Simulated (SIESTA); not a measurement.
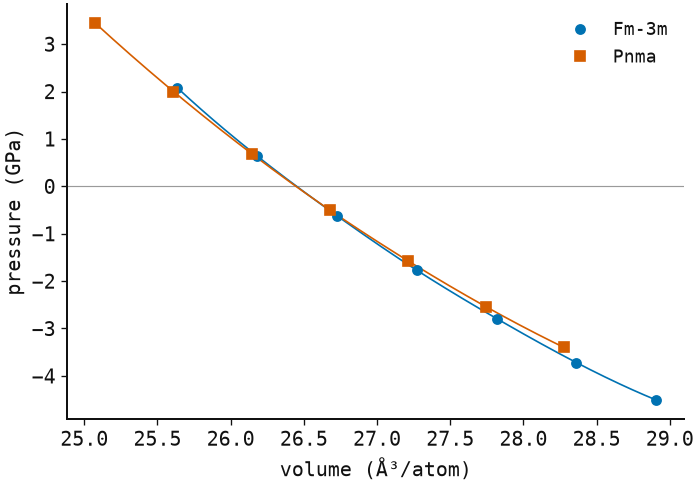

Plotted: pressure against volume, with one curve for each structure, for SnSe.

Method: DFT in numerical atomic orbitals with pseudopotentials, no spin polarisation; energies at scaled volumes of the given cell, shape and fractions fixed, counted from the fit's minimum, third-order Birch-Murnaghan fit (SIESTA 5.4.2). Level: LDA.

- occupations: Fermi–Dirac
- smearing width: 0.05 eV
- potentials: PseudoDojo 0.4 standard, converted to PSML, two zetas on semicore shells

Settings that differ: Fm-3m: k mesh 8×8×8; Pnma: k mesh 2×4×4.

> Order the curves by fitted bulk modulus, smallest first.

Pnma 58.3, Fm-3m 61.8 GPa.

> For Fm-3m: read off the course of the pressure.

It falls from 2.08 GPa at volume 25.63 Å³/atom to −4.51 GPa at 28.91 Å³/atom, and changes sign near 26.46 Å³/atom.

> For Pnma: what does the pressure do across the range?

It falls from 3.44 GPa at volume 25.08 Å³/atom to −3.40 GPa at 28.28 Å³/atom, and changes sign near 26.45 Å³/atom.

Limits of the calculation: mulliken charges mean little with such far-reaching orbitals.

Of two timed runs behind this (LDA equation of state; inputs of 2 to 8 atoms), the shorter took 3.4 min of wall time and the longer 9.9 min, on one thread of Arm Neoverse V2 or Intel Xeon 6975P-C (Granite Rapids). The hosts were shared, so the times are rough.
